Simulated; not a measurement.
System: SiC, space group P6_3mc (No. 186).

The given structure:
```cif
data_structure
_symmetry_space_group_name_H-M 'P 1'
_symmetry_Int_Tables_number 1
_cell_length_a 3.0920
_cell_length_b 3.0920
_cell_length_c 5.0738
_cell_angle_alpha 90.000
_cell_angle_beta 90.000
_cell_angle_gamma 120.000
_cell_volume 42.01
loop_
_atom_site_label
_atom_site_type_symbol
_atom_site_fract_x
_atom_site_fract_y
_atom_site_fract_z
_atom_site_occupancy
Si1 Si 0.33333 0.66667 0.00456 1
Si2 Si 0.66667 0.33333 0.50456 1
C1 C 0.33333 0.66667 0.38044 1
C2 C 0.66667 0.33333 0.88044 1
```

Method: third-order Birch-Murnaghan fit to density functional energies at scaled volumes of the given relaxed cell, shape and atoms relaxed at each volume (as far as symmetry leaves them free); energies count from the fitted minimum; plane waves with PAW datasets, Γ-centred k mesh. Level: PBE, no spin polarisation.

- wave cutoff: 420 eV
- k mesh: 12×12×6
- occupations: Gaussian
- smearing width: 0.02 eV

Predict the energy above the minimum and pressure against volume. The volume takes the values 9.242, 9.557, 9.872, 10.187, 10.502, 10.817, 11.132, 11.552 Å³/atom.

A third-order Birch–Murnaghan fit gives V0 = 10.50 Å³/atom, B0 = 213 GPa and B′ = 3.9. The energy above the minimum is 124.1 meV/atom at volume 9.242 Å³/atom and 59.6 meV/atom at 11.552 Å³/atom; the lowest computed point is at volume 10.502 Å³/atom (0.0 meV/atom). The pressure falls from 34.98 GPa at volume 9.242 Å³/atom to −16.81 GPa at 11.552 Å³/atom, and changes sign near 10.50 Å³/atom.

```json
{"volume (Å³/atom)": "9.242", "energy above the minimum (meV/atom)": "124.1", "pressure (GPa)": "34.98"}
{"volume (Å³/atom)": "9.557", "energy above the minimum (meV/atom)": "66.2", "pressure (GPa)": "24.21"}
{"volume (Å³/atom)": "9.872", "energy above the minimum (meV/atom)": "27.9", "pressure (GPa)": "14.92"}
{"volume (Å³/atom)": "10.187", "energy above the minimum (meV/atom)": "6.6", "pressure (GPa)": "6.92"}
{"volume (Å³/atom)": "10.502", "energy above the minimum (meV/atom)": "0.0", "pressure (GPa)": "0.02"}
{"volume (Å³/atom)": "10.817", "energy above the minimum (meV/atom)": "5.9", "pressure (GPa)": "-5.93"}
{"volume (Å³/atom)": "11.132", "energy above the minimum (meV/atom)": "22.8", "pressure (GPa)": "-11.06"}
{"volume (Å³/atom)": "11.552", "energy above the minimum (meV/atom)": "59.6", "pressure (GPa)": "-16.81"}
```

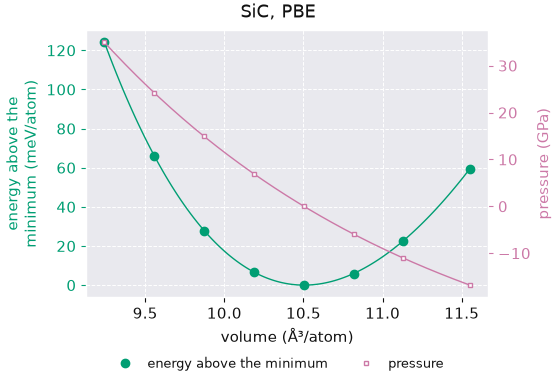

Wall times with 4 atoms in the input, where recorded: PBE cell relaxation, 14 s; PBE fixed-volume relaxation (7 runs), 11 to 19 s each. They ran on one thread of Arm Neoverse V1. Launch command: `dft run input.yaml --threads 1 --pin off --max-ram 2560MiB --backend cpu --events-out ev --progress --plain --runs-dir out`. The times give a sense of scale, and aren't a controlled comparison. The hosts were shared, and the program was a development build.
